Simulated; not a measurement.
## Li3Hg: single-point calculation

- system: Li3Hg (slab, 12 atoms in the cell)
- method: DFT PBE, scalar-relativistic, plane waves, PAW, no spin polarisation

The structure derives from an entry of the Crystallography Open Database. It belongs to a series of runs on one base structure; here: smearing: ['fermi_dirac', 0.025]. Figures and captions count atoms from 1; the log counts them from 0 in places.

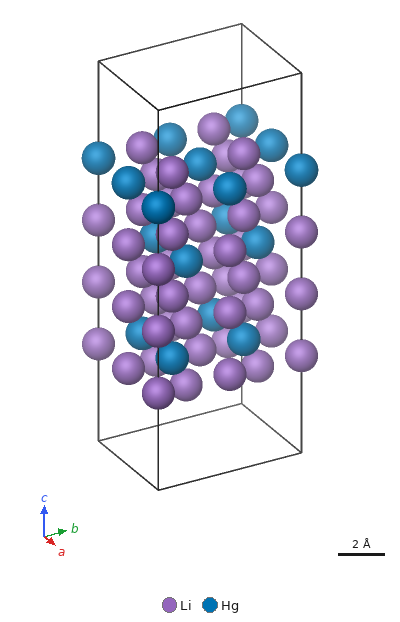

Figure 1. The structure (spheres-only view of the 2 × 2 repeat of the cell, with the vacuum cut short, seen slightly off an axis).

## Key numbers

```json
{"quantity": "outcome", "value": "converged"}
{"quantity": "electrons treated", "value": "87"}
{"quantity": "free energy", "value": "−43284.5558 eV"}
{"quantity": "work function, top face", "value": "2.94 eV"}
{"quantity": "work function, bottom face", "value": "2.97 eV"}
{"quantity": "Fermi energy", "value": "1.303 eV"}
{"quantity": "gap on the k-point mesh", "value": "none (metallic)"}
{"quantity": "work function (upper face)", "value": "2.94 eV"}
{"quantity": "largest force (length of the vector)", "value": "0.265 eV/Å"}
{"quantity": "hardware", "value": "2 threads of AMD EPYC (Zen 3), 64 GiB of memory available, shared host"}
{"quantity": "wall time", "value": "25 s (CPU time 47 s)"}
{"quantity": "peak memory", "value": "0.79 GiB"}
```

## Remarks

Spin–orbit coupling is left out, which matters for Hg.

## Input file
```yaml
crystal:
  lattice:
    - [4.6264816157, 0.0, 0.0]
    - [-2.3132408078, 4.0066506093, 0.0]
    - [0.0, 0.0, 25.3881426575]
  atoms:
    - { symbol: Li, position: [0.3333333333, 0.6666666667, 0.2954134968] }
    - { symbol: Li, position: [0.0, 0.0, 0.3326110428] }
    - { symbol: Hg, position: [0.6666666667, 0.3333333333, 0.3698085889] }
    - { symbol: Li, position: [0.3333333333, 0.6666666667, 0.4070061349] }
    - { symbol: Li, position: [0.0, 0.0, 0.4442036809] }
    - { symbol: Li, position: [0.6666666667, 0.3333333333, 0.481401227] }
    - { symbol: Hg, position: [0.3333333333, 0.6666666667, 0.518598773] }
    - { symbol: Li, position: [0.0, 0.0, 0.5557963191] }
    - { symbol: Li, position: [0.6666666667, 0.3333333333, 0.5929938651] }
    - { symbol: Li, position: [0.3333333333, 0.6666666667, 0.6301914111] }
    - { symbol: Hg, position: [0.0, 0.0, 0.6673889572] }
    - { symbol: Li, position: [0.6666666667, 0.3333333333, 0.7045865032] }
basis:
  ecutwfc: 420
kpoints:
  mp_grid: { grid: [9, 9, 1] }
hamiltonian:
  xc: pbe
scf:
  occupations: { method: fermi_dirac, width: 0.025 }
output:
  forces: true
  stress: true
  eigenvalues: true
efield:
  axis: 3
  dipole_correction: true
  ramp_width: 0.04
```

Launched with:
```bash
dft run input.yaml --threads 2 --pin off --max-ram 5632MiB --backend cpu --events-out ev --progress --plain --runs-dir out
```

## What the program printed
```
Engine: dft, x86_64-unknown-linux-gnu
Pseudopotentials: kind: paw
Pseudopotential: Li, paw, valence charge 3, recommended cutoff 420 eV (normal), Li.paw
Pseudopotential: Hg, paw, valence charge 20, recommended cutoff 420 eV (normal), Hg.paw
Functional definition: PBE
  parameter kappa = 0.804
  parameter beta = 0.06672455060314922
  exchange = pbe_x(kappa = kappa, mu = beta*pi^2/3)
  correlation = pbe_c(beta = beta)
Crystal: 12 atoms, lattice volume = 470.612 Å³
Basis set: ecut = 420 eV, 9199 PW (Γ), exchange–correlation on 64×64×360 points (8 copies of the dense FFT grid, shifted against one another)
Bands: 56, of which v1, the nominal top of the filled ones, is band 44 counted from 1 (43 counted from 0)
Symmetry: 6 space group operations
Space group: P3m1 (ITA 156), of the structure as read, at distance tolerance 7.8e-5 Å
k-points: 12 of 81 (time reversal used)
Non-local potential: Li, projectors of the file, l = 0: 3, l = 1: 2, l = 2: 1
Non-local potential: Hg, projectors of the file, l = 0: 3, l = 1: 2, l = 2: 2, l = 3: 1
PAW form: soft (Blöchl's): semilocal exchange-correlation on the pseudo side does not see the compensation charge
PAW one-centre angular grid: Li, 110 points (default); XC on 64 Gauss nodes
PAW one-centre angular grid: Hg, 590 points (default); XC on 64 Gauss nodes
Initial density: superposition of atomic densities (neutral atoms: chi_scale 0, normalization atom), corrected by the library's trained network
Initial wavefunctions: pseudopotential atomic-orbital guess
Functional: x = pbe(κ = 0.804, μ = 0.2195149727645171), c = pbe(β = 0.06672455060314922)
SCF iter   1: F=—  HF=-43284.591406 eV  |F-HF|=—  |Δ(HF+E_count)|=         —  Δρ=1.86e-3  dr2=1.07e0  ethr=1.77e-3  p=-0.034 e·Å  D=-1.30e-2 V/Å  ΔV_dip=0.33 eV  dr2_dipole=8.15e-1  V_vac-E_F(+/−)=2.92/2.59 eV  ⟨swp⟩=13.1  Hψ=3592  notcnv=0  defer=13
efield: sawtooth ramp at fractional position 0.9800 (placed from the atoms, in the widest stretch of the axis that holds none; the zero of the levels goes with the place), width 0.0400; the density the first Hamiltonian is built on has a dipole p = -0.034 e·Å; the dipole correction subtracts the counter field D = -1.30e-2 V/Å, which shifts the + side's vacuum level by +0.33 eV against the − side's; the planar-averaged density in the ramp window peaks in size at 2.4e-5 e/Å³
preconditioner: auto → LDOS  [insulator: Δε(μ)=0.096 eV  Ē_g=8.179 eV  σ=0.025 eV  W_gap=0.66  n_scr=82 (ndim 8)  ℏωp=11.5 eV  f_vac=0.491  D(μ)=4.16/eV (n_scr^D=10)  ε∞_Penn≈3.0  β→1.0]
SCF iter   2: F=—  HF=-43284.562220 eV  |F-HF|=—  |Δ(HF+E_count)|=   2.92e-2  Δρ=1.14e-3  dr2=1.85e-1  ethr=1.22e-3  p=0.006 e·Å  D=2.17e-3 V/Å  ΔV_dip=-0.06 eV  dr2_dipole=1.01e-1  V_vac-E_F(+/−)=2.88/2.93 eV  ⟨swp⟩=1.9  Hψ=813  notcnv=0  defer=55
SCF iter   3: F=—  HF=-43284.556146 eV  |F-HF|=—  |Δ(HF+E_count)|=   6.07e-3  Δρ=3.07e-4  dr2=4.96e-3  ethr=2.13e-4  p=0.001 e·Å  D=1.99e-4 V/Å  ΔV_dip=-0.01 eV  dr2_dipole=3.06e-3  V_vac-E_F(+/−)=2.93/2.93 eV  ⟨swp⟩=2.0  Hψ=674  notcnv=0  defer=63
SCF iter   4: F=—  HF=-43284.555641 eV  |F-HF|=—  |Δ(HF+E_count)|=   5.05e-4  Δρ=9.23e-5  dr2=9.12e-5  ethr=5.70e-6  p=0.002 e·Å  D=8.43e-4 V/Å  ΔV_dip=-0.02 eV  dr2_dipole=3.08e-5  V_vac-E_F(+/−)=2.93/2.95 eV  ⟨swp⟩=2.0  Hψ=926  notcnv=0  defer=63
SCF iter   5: F=—  HF=-43284.555784 eV  |F-HF|=—  |Δ(HF+E_count)|=   1.43e-4  Δρ=3.82e-5  dr2=2.41e-5  ethr=1.05e-7  p=0.003 e·Å  D=1.18e-3 V/Å  ΔV_dip=-0.03 eV  dr2_dipole=1.08e-6  V_vac-E_F(+/−)=2.94/2.97 eV  ⟨swp⟩=2.0  Hψ=945  notcnv=0  defer=63
SCF iter   6: F=—  HF=-43284.555786 eV  |F-HF|=—  |Δ(HF+E_count)|=   1.82e-6  Δρ=1.78e-5  dr2=2.52e-6  ethr=2.77e-8  p=0.004 e·Å  D=1.36e-3 V/Å  ΔV_dip=-0.03 eV  dr2_dipole=5.01e-7  V_vac-E_F(+/−)=2.94/2.97 eV  ⟨swp⟩=2.0  Hψ=851  notcnv=0  defer=63
SCF iter   7: F=—  HF=-43284.555786 eV  |F-HF|=—  |Δ(HF+E_count)|=   4.55e-7  Δρ=8.11e-6  dr2=5.37e-7  ethr=2.90e-9  p=0.004 e·Å  D=1.45e-3 V/Å  ΔV_dip=-0.04 eV  dr2_dipole=5.67e-10  V_vac-E_F(+/−)=2.94/2.97 eV  ⟨swp⟩=2.0  Hψ=960  notcnv=0  defer=63
SCF iter   8: F=-43284.555786 eV  HF=-43284.555786 eV  |F-HF|=8.54e-9  |Δ(HF+E_count)|=   1.23e-8  Δρ=2.27e-6  dr2=4.06e-8  ethr=1.15e-10  p=0.004 e·Å  D=1.49e-3 V/Å  ΔV_dip=-0.04 eV  dr2_dipole=2.21e-10  V_vac-E_F(+/−)=2.94/2.97 eV  ⟨swp⟩=15.9  Hψ=3364  notcnv=0
SCF 1 converged in 8 iterations: F = -43284.555786 eV  dr2 = 4.06e-8
  greatest PAW one-centre occupation: 1.000 electrons in one spin orbital (limit 2), on the Hg atom at site 6 (counted from 0), in its partial waves of l = 0
```

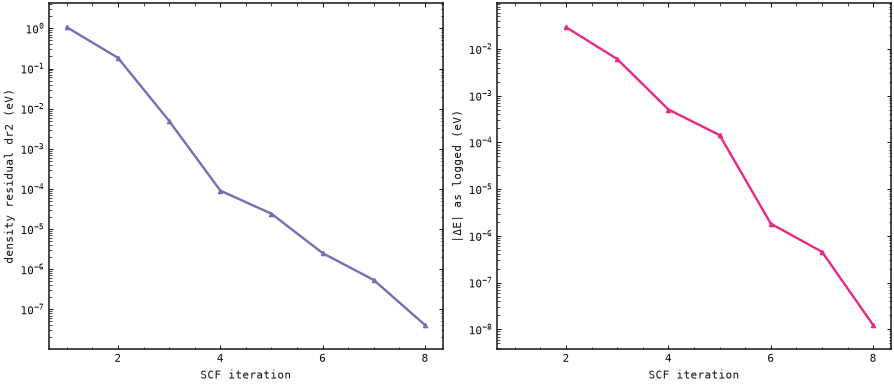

Figure 2. Convergence of the self-consistent field: density residual dr2 and size of the energy change against the SCF iteration. The residual falls at every step.

```
SCF converged after 8 iterations
Free energy (F): -43284.555786 eV
Harris-Foulkes:  -43284.555786 eV  (|F-HF|=8.54e-9)
Internal energy: -43284.546453 eV  (E = F + TS)
E sigma→0 (E₀):  -43284.551120 eV
Entropy (-TS):   -0.009333 eV (-0.778 meV/atom)
Fermi energy:    1.303354 eV
Dipole field:    D = 0.001502 V/Å  (p = 0.003906 e·Å, saw-weighted, corrected)
Work function:   Φ+ = 2.9366 eV   Φ− = 2.9747 eV
Levels:          The Fermi level and band energies are counted from a zero that moves with the ramp; work functions are not
--- Per-component energies (eV) ---
  E_band       = -2814.318410
  E_kinetic    = 2004.910602
  E_local      = -61481.032660  (includes V_loc(G=0)·N_el)
  E_nonlocal   = -88.751783
  E_hartree    = 29547.427086
  E_xc         = -756.632723
  E_vxc        = -909.752575  (∫ρ·V_xc dr)
  E_paw        = -30019.114511  (= ΣΔE_a)
  E_vpaw       = -1434.556976  (= ΣTr[D̂ρ^β])
  E_aug_tail   = 0.002869  (compensation charges beyond the density's cutoff)
  E_efield     = 0.000003  (sawtooth field / dipole correction)
  E_vefield    = -0.036165  (∫n·V_field dr)
  E_ewald      = 17508.644665
  E_smearing   = -0.009333  (= −TS)
  E_closure    = 0.000000  (closes the sum)
  Σ components = -43284.555786   (vs F -43284.555786, Δ=0.00e0)
--- Forces (eV/Å), atoms counted from 1 ---
  atom   1  Li     0.00000000    -0.00000000     0.02813448
  atom   2  Li    -0.00000000     0.00000000     0.24042124
  atom   3  Hg    -0.00000000     0.00000000    -0.18465484
  atom   4  Li     0.00000000    -0.00000000    -0.00366609
  atom   5  Li     0.00000000     0.00000000     0.02959677
  atom   6  Li    -0.00000000     0.00000000    -0.02595141
  atom   7  Hg     0.00000000     0.00000000     0.05142369
  atom   8  Li     0.00000000    -0.00000000    -0.09559330
  atom   9  Li     0.00000000    -0.00000000    -0.10134031
  atom  10  Li    -0.00000000     0.00000000     0.22807063
  atom  11  Hg    -0.00000000     0.00000000    -0.26451639
  atom  12  Li     0.00000000    -0.00000000     0.09815820
  max |Σ_I F_I| component: 8.27e-5 eV/Å
--- Stress (GPa, compression-positive) ---
       -0.273188       0.000000       0.000000
        0.000000      -0.273188       0.000000
        0.000000       0.000000      -0.268917
  P = ⅓ Tr σ = -0.2718 GPa (-2.718 kbar)
--- Band table (eV; the first three rows and the last of 12) ---
  k-point 0: bands = ["-114.0220", "-113.9440", "-113.9337", "-62.4392", "-62.4392", "-62.4382", "-62.3518", "-62.3504", "-62.3504", "-62.3494", "-62.3494", "-62.3279", "-46.2206", "-45.8638", "-45.2945", "-45.1907", "-45.1565", "-44.9333", "-44.8668", "-44.8077", "-44.7927", "-5.9568", "-5.9568", "-5.9323", "-5.8601", "-5.8601", "-5.8591", "-5.8468", "-5.8468", "-5.8120", "-5.7852", "-5.7852", "-5.7042", "-5.7042", "-5.6797", "-5.6797", "-4.9905", "-4.5267", "-3.9622", "-0.6424", "0.4073", "1.7012", "2.9792", "3.6429", "3.6429", "3.9822", "3.9822", "4.0326", "4.2323", "4.3315", "4.3315", "5.0344", "5.0344", "5.4450", "5.5896", "5.5896"]
  k-point 1: bands = ["-114.0220", "-113.9440", "-113.9337", "-62.4392", "-62.4392", "-62.4382", "-62.3518", "-62.3504", "-62.3504", "-62.3494", "-62.3494", "-62.3279", "-46.2206", "-45.8638", "-45.2945", "-45.1906", "-45.1564", "-44.9333", "-44.8669", "-44.8077", "-44.7927", "-5.9563", "-5.9435", "-5.9190", "-5.8604", "-5.8524", "-5.8472", "-5.8408", "-5.8314", "-5.7962", "-5.7927", "-5.7842", "-5.7171", "-5.7078", "-5.6869", "-5.6777", "-4.9027", "-4.4460", "-3.8959", "-0.5449", "0.4882", "1.7588", "2.5367", "2.8994", "2.9412", "3.1863", "3.5270", "3.6988", "4.1132", "4.3310", "4.4159", "5.0450", "5.3498", "5.4845", "5.5007", "5.8708"]
  k-point 2: bands = ["-114.0220", "-113.9440", "-113.9337", "-62.4393", "-62.4392", "-62.4382", "-62.3518", "-62.3504", "-62.3504", "-62.3494", "-62.3494", "-62.3279", "-46.2205", "-45.8638", "-45.2945", "-45.1905", "-45.1561", "-44.9334", "-44.8670", "-44.8078", "-44.7929", "-5.9581", "-5.9129", "-5.8897", "-5.8646", "-5.8525", "-5.8300", "-5.8205", "-5.8013", "-5.7979", "-5.7692", "-5.7545", "-5.7435", "-5.7105", "-5.6987", "-5.6741", "-4.6412", "-4.2070", "-3.7026", "-0.2647", "0.6326", "1.1909", "1.5555", "2.0997", "2.1170", "2.2918", "2.7885", "3.2795", "3.8107", "4.2340", "4.5446", "4.7208", "5.0475", "5.3425", "5.6844", "5.7392"]
  k-point 11: bands = ["-114.0220", "-113.9440", "-113.9337", "-62.4393", "-62.4393", "-62.4382", "-62.3518", "-62.3505", "-62.3505", "-62.3494", "-62.3494", "-62.3279", "-46.2204", "-45.8637", "-45.2945", "-45.1901", "-45.1555", "-44.9336", "-44.8671", "-44.8078", "-44.7932", "-5.9067", "-5.9009", "-5.8532", "-5.8507", "-5.8179", "-5.7983", "-5.7946", "-5.7737", "-5.7587", "-5.7459", "-5.7418", "-5.7286", "-5.7180", "-5.7000", "-5.6709", "-3.3995", "-3.3226", "-3.2986", "-0.2894", "-0.2559", "-0.0862", "0.4941", "0.5289", "0.6149", "1.6466", "1.7386", "2.0854", "2.7962", "3.8871", "4.3700", "4.8502", "5.2040", "5.7727", "6.3104", "6.4919"]
```

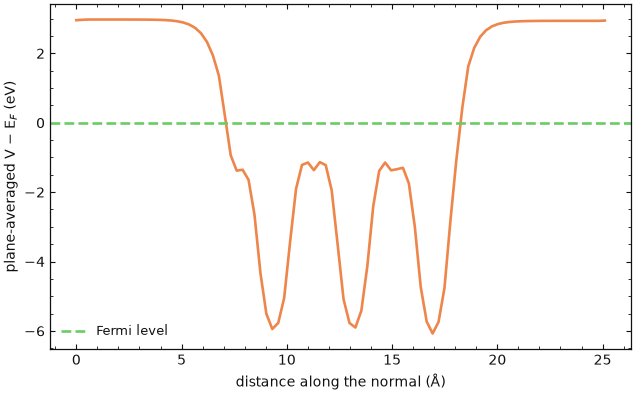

Figure 3. Plane average of the electrostatic potential energy of an electron across the cell, from the Fermi level. The vacuum level lies 2.94 eV above the Fermi level on the upper side and 2.97 eV on the lower.

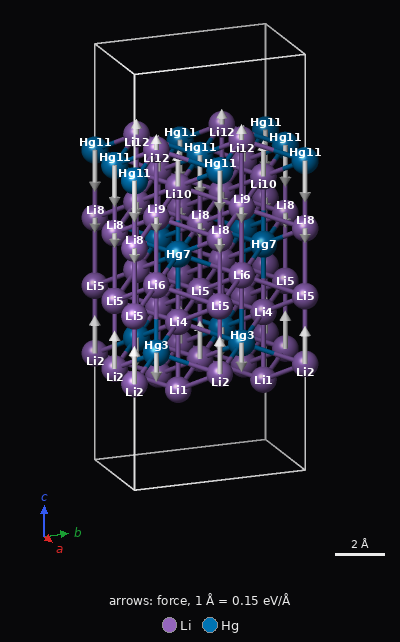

Figure 4. Forces on the atoms as white arrows (ball-and-stick view of the 2 × 2 repeat of the cell, with the vacuum cut short, seen slightly off an axis; atoms are numbered from 1 in the order of the input); the smallest are left out. The largest act on Hg11 (0.26 eV/Å); Li2 (0.24 eV/Å); Li10 (0.23 eV/Å); Hg3 (0.18 eV/Å), among others. The geometry is not a stationary point of this energy.
